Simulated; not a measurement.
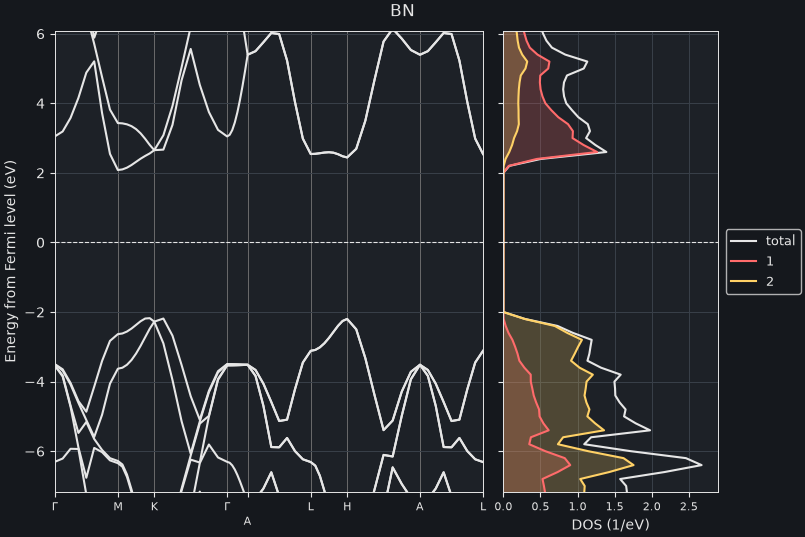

Band structure and density of states. Energies are counted from the Fermi level. The path runs straight from each named point to the next. The partial curves are projected on atomic shells.

Structure: BN, space group P6_3/mmc (No. 194), 4 atoms in the cell.

DFT, PBE, all-electron LAPW, scalar-relativistic, no spin polarisation, 11×11×4 k mesh.

### Assign each number in the legend. The candidates: B, N.

1 is B; 2 is N.

### Metal, semiconductor or insulator, and what is the gap?

An insulator. The gap along this path is 4.26 eV and indirect, from the valence-band top between M and K to the conduction-band bottom at M; the smallest direct gap is 4.64 eV, at H.

Timing: the run behind this (4 atoms in its input) took 28 s of wall time on one thread (processor not recorded). The program was a development build.
